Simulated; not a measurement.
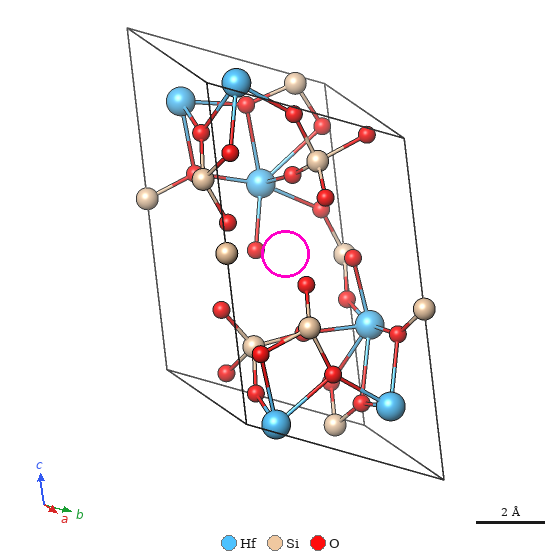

A ball-and-stick rendering, viewed slightly off an axis. The edges of the supercell are marked. The host is HfSiO4, in a cell of 36 sites, and the cell carries a charge of -4. A ring marks the defect's site.

**How does this supercell depart from the perfect host?**

A hafnium vacancy. Around the empty site lie four O at about 2.1 to 2.2 Å.

Level of theory and settings: DFT PBE, scalar-relativistic, plane waves, PAW, a kinetic-energy cutoff of 420 eV, a 2×2×2 k-point grid, Gaussian smearing of 0.02 eV, collinear spins.

**Is there a net moment in the defective cell?**

No net moment in this solution.

The atoms were relaxed in the host's cell with DFT PBE, scalar-relativistic, plane waves, PAW.

The PBE relaxation behind this (35 atoms in its input) took 68 s on 8 threads of Arm Neoverse V2, with a peak memory of 2.9 GiB. The machine was shared, so the time is rough. The program was a development build.
